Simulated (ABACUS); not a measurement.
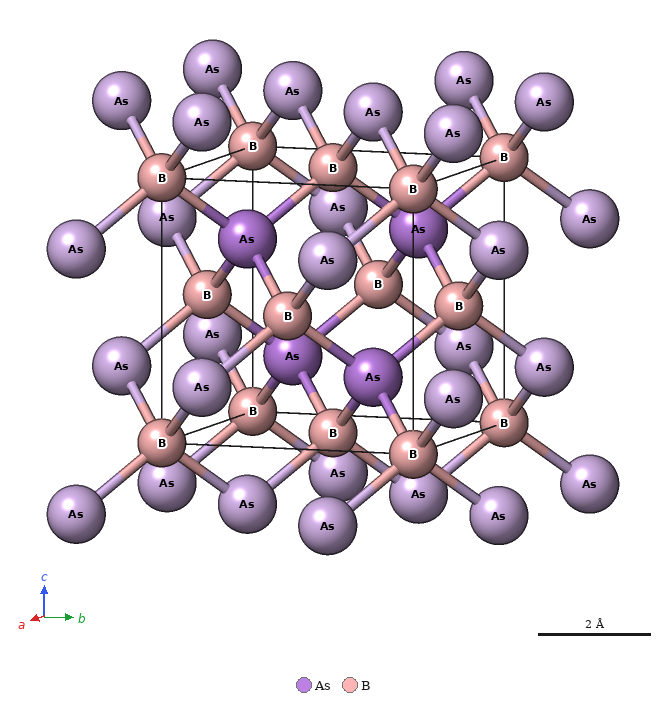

The structure as given in the input (ball-and-stick view of the cell 4 times as large as that of the calculation, set on its symmetry axes, seen slightly off an axis; neighbours outside the cell are drawn fainter).

**BAs: geometry relaxation (part 1 of 2)**

- system: BAs (F-43m, 2 atoms in the cell)
- method: Kohn-Sham DFT of a periodic cell, BP86, GBRV ultrasoft 1.5 PBE, no spin polarisation (ABACUS 3.10.1)

The structure derives from an entry of the Crystallography Open Database.

### Log
```
ABACUS v3.10.1

               Atomic-orbital Based Ab-initio Computation at UStc

 ------------------------------------------------------------------------------------

 READING GENERAL INFORMATION
                           global_out_dir = OUT.BAs/
                           global_in_card = INPUT
                               pseudo_dir = ./
                              orbital_dir =
                                    DSIZE = 4
                                    GSIZE = 1

 READING UNITCELL INFORMATION
                                    ntype = 2
                  lattice constant (Bohr) = 1.88973
              lattice constant (Angstrom) = 1

 READING ATOM TYPE 1
                               atom label = As
                      L=0, number of zeta = 1
                      L=1, number of zeta = 1
                      L=2, number of zeta = 1
             number of atom for this type = 1

 READING ATOM TYPE 2
                               atom label = B
                      L=0, number of zeta = 1
                      L=1, number of zeta = 1
                      L=2, number of zeta = 1
             number of atom for this type = 1

                        TOTAL ATOM NUMBER = 2
DIRECT COORDINATES
    atom                   x                   y                   z     mag                  vx                  vy                  vz
taud_As1            0.7500000000        0.7500000000        0.7500000000  0.0000        0.0000000000        0.0000000000        0.0000000000
taud_B1            0.0000000000        0.0000000000        0.0000000000  0.0000        0.0000000000        0.0000000000        0.0000000000

                          Volume (Bohr^3) = 189.928
                             Volume (A^3) = 28.1443

 Lattice vectors: (Cartesian coordinate: in unit of a_0)
                   +0            +2.41428            +2.41428
             +2.41428                  +0            +2.41428
             +2.41428            +2.41428                  +0
 Reciprocal vectors: (Cartesian coordinate: in unit of 2 pi/a_0)
            -0.207101           +0.207101           +0.207101
            +0.207101           -0.207101           +0.207101
            +0.207101           +0.207101           -0.207101
 The esolver type has been set to : ksdft_pw

                PAO radial cut off (Bohr) = 10

 Read in pseudopotential file is as_pbe_v1.uspp.F.UPF
                     pseudopotential type = US
          exchange-correlation functional = PBE
                 nonlocal core correction = 1
                        valence electrons = 5
                                     lmax = 2
                           number of zeta = 2
                     number of projectors = 6
                           L of projector = 0
                           L of projector = 0
                           L of projector = 1
                           L of projector = 1
                           L of projector = 2
                           L of projector = 2
 XC functional updated to : GGA_X_B88+GGA_C_P86
          exchange-correlation functional = GGA_X_B88+GGA_C_P86
                PAO radial cut off (Bohr) = 10

 Read in pseudopotential file is b_pbe_v1.4.uspp.F.UPF
                     pseudopotential type = US
          exchange-correlation functional = PBE
                 nonlocal core correction = 1
                        valence electrons = 3
                                     lmax = 1
                           number of zeta = 2
                     number of projectors = 4
                           L of projector = 0
                           L of projector = 0
                           L of projector = 1
                           L of projector = 1
 XC functional updated to : GGA_X_B88+GGA_C_P86
          exchange-correlation functional = GGA_X_B88+GGA_C_P86
     initial pseudo atomic orbital number = 8

 SETUP THE ELECTRONS NUMBER
            electron number of element As = 5
      total electron number of element As = 5
             electron number of element B = 3
       total electron number of element B = 3
            AUTOSET number of electrons:  = 8
                           occupied bands = 4
                                   NBANDS = 8
                                   NLOCAL = 18

 SETUP THE PLANE WAVE BASIS
 energy cutoff for charge/potential (unit:Ry) = 160
            fft grid for charge/potential = [ 25, 25, 25 ]
                        fft grid division = [ 1, 1, 1 ]
        big fft grid for charge/potential = [ 40, 40, 40 ]
                                     nbxx = 64000
                                     nrxx = 15625

 SETUP PLANE WAVES FOR CHARGE/POTENTIAL
                    number of plane waves = 6423
                         number of sticks = 451

 PARALLEL PW FOR CHARGE/POTENTIAL
     PROC   COLUMNS(POT)             PW
        1            451           6423
 --------------- sum -------------------
        1            451           6423
                            number of |g| = 115
                                  max |g| = 14.4114
                                  min |g| = 0

 energy cutoff for dense charge/potential (unit:Ry) = 320
      fft grid for dense charge/potential = [ 40, 40, 40 ]
                                     nrxx = 64000

 SETUP PLANE WAVES FOR dense CHARGE/POTENTIAL
                    number of plane waves = 18197
                         number of sticks = 925

 PARALLEL PW FOR dense CHARGE/POTENTIAL
     PROC   COLUMNS(POT)             PW
        1            925          18197
 --------------- sum -------------------
        1            925          18197
                            number of |g| = 226
                                  max |g| = 28.8227
                                  min |g| = 0

----------- Double Check Mixing Parameters Begin ------------
mixing_type: broyden
mixing_beta: 0.7
mixing_gg0: 1
mixing_gg0_min: 0.1
mixing_ndim: 8
----------- Double Check Mixing Parameters End ------------

 LATTICE VECTORS: (CARTESIAN COORDINATE: IN UNIT OF A0)
                   +0            +2.41428            +2.41428
             +2.41428                  +0            +2.41428
             +2.41428            +2.41428                  +0
                       right hand lattice = 1
                                   NORM_A = 3.4143
                                   NORM_B = 3.4143
                                   NORM_C = 3.4143
                           ALPHA (DEGREE) = 60
                           BETA  (DEGREE) = 60
                           GAMMA (DEGREE) = 60

 The lattice vectors have been changed (STRU_SIMPLE.cif)

(for optimal symmetric configuration:)
                             BRAVAIS TYPE = 3
                     BRAVAIS LATTICE NAME = 03. Cubic F (face-centered)
                                    ibrav = 3
                                    IBRAV = 3
                                  BRAVAIS = FACE CENTERED CUBIC
                       LATTICE CONSTANT A = 4.82855
Original cell was already a primitive cell.
                        ROTATION MATRICES = 48
              PURE POINT GROUP OPERATIONS = 24
                   SPACE GROUP OPERATIONS = 24
                                       C2 = 3
                                       C3 = 8
                                       C4 = 0
                                       C6 = 0
                                       S1 = 6
                                       S3 = 0
                                       S4 = 6
                                       S6 = 0
                              POINT GROUP = T_d
                                       C2 = 3
                                       C3 = 8
                                       C4 = 0
                                       C6 = 0
                                       S1 = 6
                                       S3 = 0
                                       S4 = 6
                                       S6 = 0
               POINT GROUP IN SPACE GROUP = T_d

 SETUP K-POINTS
                                    nspin = 1
                   Input type of k points = Monkhorst-Pack(Gamma)
                                   nkstot = 512
                       right hand lattice = 1
(for reciprocal lattice: )
                             BRAVAIS TYPE = 2
                     BRAVAIS LATTICE NAME = 02. Cubic I (body-centered)
                                    ibrav = 2
                       right hand lattice = 1
(for k-lattice: )
                             BRAVAIS TYPE = 2
                     BRAVAIS LATTICE NAME = 02. Cubic I (body-centered)
                                    ibrav = 2
                       right hand lattice = 1
                        ROTATION MATRICES = 48
                               nkstot_ibz = 29
K-POINTS REDUCTION ACCORDING TO SYMMETRY
     IBZ    DIRECT_X    DIRECT_Y    DIRECT_Z  WEIGHT  ibz2bz
       1  0.00000000  0.00000000  0.00000000  0.0020       0
       2  0.12500000  0.12500000  0.12500000  0.0156       1
       3  0.25000000  0.25000000  0.25000000  0.0156       2
       4  0.37500000  0.37500000  0.37500000  0.0156       3
       5  0.50000000  0.50000000  0.50000000  0.0078       4
       6  0.12500000  0.12500000  0.00000000  0.0117       9
       7  0.25000000  0.25000000  0.12500000  0.0469      10
       8  0.37500000  0.37500000  0.25000000  0.0469      11
       9  0.50000000  0.50000000  0.37500000  0.0469      12
      10  0.50000000  0.37500000  0.37500000  0.0469      13
      11  0.37500000  0.25000000  0.25000000  0.0469      14
      12  0.12500000  0.12500000  0.25000000  0.0234      15
      13  0.25000000  0.25000000  0.00000000  0.0117      18
      14  0.37500000  0.37500000  0.12500000  0.0469      19
      15  0.50000000  0.50000000  0.25000000  0.0469      20
      16 -0.37500000  0.37500000  0.37500000  0.0469      21
      17  0.50000000  0.25000000  0.25000000  0.0234      22
      18  0.37500000  0.37500000  0.00000000  0.0117      27
      19  0.50000000  0.50000000  0.12500000  0.0469      28
      20 -0.25000000  0.37500000  0.37500000  0.0234      29
      21  0.50000000  0.50000000  0.00000000  0.0059      36
      22  0.37500000  0.25000000  0.12500000  0.0469      83
      23  0.50000000  0.37500000  0.25000000  0.0938      84
      24  0.50000000  0.37500000 -0.37500000  0.0469      85
      25  0.50000000  0.37500000  0.12500000  0.0469      92
      26  0.50000000  0.37500000 -0.25000000  0.0938      93
      27 -0.37500000  0.37500000  0.25000000  0.0469      94
      28 -0.12500000  0.50000000  0.37500000  0.0234     101
      29  0.50000000  0.25000000 -0.25000000  0.0117     166

                               nkstot now = 29
[... K-POINTS DIRECT COORDINATES: 29 rows ...]

           k-point number in this process = 8
       minimum distributed K point number = 7
[... stars of the k points ...]

[... K-POINTS CARTESIAN COORDINATES: 8 rows ...]

[... K-POINTS DIRECT COORDINATES: 8 rows ...]

 SETUP PLANE WAVES FOR WAVE FUNCTIONS
     energy cutoff for wavefunc (unit:Ry) = 40
              fft grid for wave functions = [ 25, 25, 25 ]
                    number of plane waves = 1067
                         number of sticks = 139

 PARALLEL PW FOR WAVE FUNCTIONS
     PROC   COLUMNS(POT)             PW
        1            139           1067
 --------------- sum -------------------
        1            139           1067

 SETUP NONLOCAL PSEUDOPOTENTIALS IN PLANE WAVE BASIS
 As non-local projectors:
 projector 1 L=0
 projector 2 L=0
 projector 3 L=1
 projector 4 L=1
 projector 5 L=2
 projector 6 L=2
 B non-local projectors:
 projector 1 L=0
 projector 2 L=0
 projector 3 L=1
 projector 4 L=1
      TOTAL NUMBER OF NONLOCAL PROJECTORS = 26

 Init Non-Local PseudoPotential table :
 Init Non-Local-Pseudopotential done.

                                     npwx = 869

 Make real space PAO into reciprocal space.
       max mesh points in Pseudopotential = 697
     dq(describe PAO in reciprocal space) = 0.01
                                    max q = 763

 number of pseudo atomic orbitals for As is 2
WARNING: norm of atomic wavefunction # 2 of atomic type As is 0.999959, renormalized

 number of pseudo atomic orbitals for B is 2
WARNING: norm of atomic wavefunction # 1 of atomic type B is 0.999999, renormalized
WARNING: norm of atomic wavefunction # 2 of atomic type B is 0.999862, renormalized

 -------------------------------------------
 SELF-CONSISTENT
 -------------------------------------------
                                 init_chg = atomic

 PW ALGORITHM --------------- ION=   1  ELEC=   1--------------------------------

 Density error is 0.141687674682
                          Error Threshold = 0.01
----------------------------------------------------------
     Energy           Rydberg                 eV
----------------------------------------------------------
 E_KohnSham     -46.8454518203       -637.3650701402
 E_Harris       -46.5491626008       -633.3338484994
 E_Fermi        0.5959155292         8.1078467241
----------------------------------------------------------

 PW ALGORITHM --------------- ION=   1  ELEC=   2--------------------------------

 Density error is 0.0204759862071
                          Error Threshold = 0.00177109593353
----------------------------------------------------------
     Energy           Rydberg                 eV
----------------------------------------------------------
 E_KohnSham     -46.8755415919       -637.7744624859
 E_Harris       -46.9292975816       -638.5058502478
 E_Fermi        0.6404851942         8.7142481251
----------------------------------------------------------

 PW ALGORITHM --------------- ION=   1  ELEC=   3--------------------------------

 Density error is 0.000881653612102
                          Error Threshold = 0.000255949827589
----------------------------------------------------------
     Energy           Rydberg                 eV
----------------------------------------------------------
 E_KohnSham     -46.8793065453       -637.8256873048
 E_Harris       -46.8469937130       -637.3860486675
 E_Fermi        0.6388394519         8.6918566532
----------------------------------------------------------

 PW ALGORITHM --------------- ION=   1  ELEC=   4--------------------------------

 Density error is 9.94647854267e-06
                          Error Threshold = 1.10206701513e-05
----------------------------------------------------------
     Energy           Rydberg                 eV
----------------------------------------------------------
 E_KohnSham     -46.8794430337       -637.8275443242
 E_Harris       -46.8766640297       -637.7897340355
 E_Fermi        0.6430500201         8.7491443720
----------------------------------------------------------

 PW ALGORITHM --------------- ION=   1  ELEC=   5--------------------------------

 Density error is 6.52807582639e-07
                          Error Threshold = 1.24330981783e-07
```
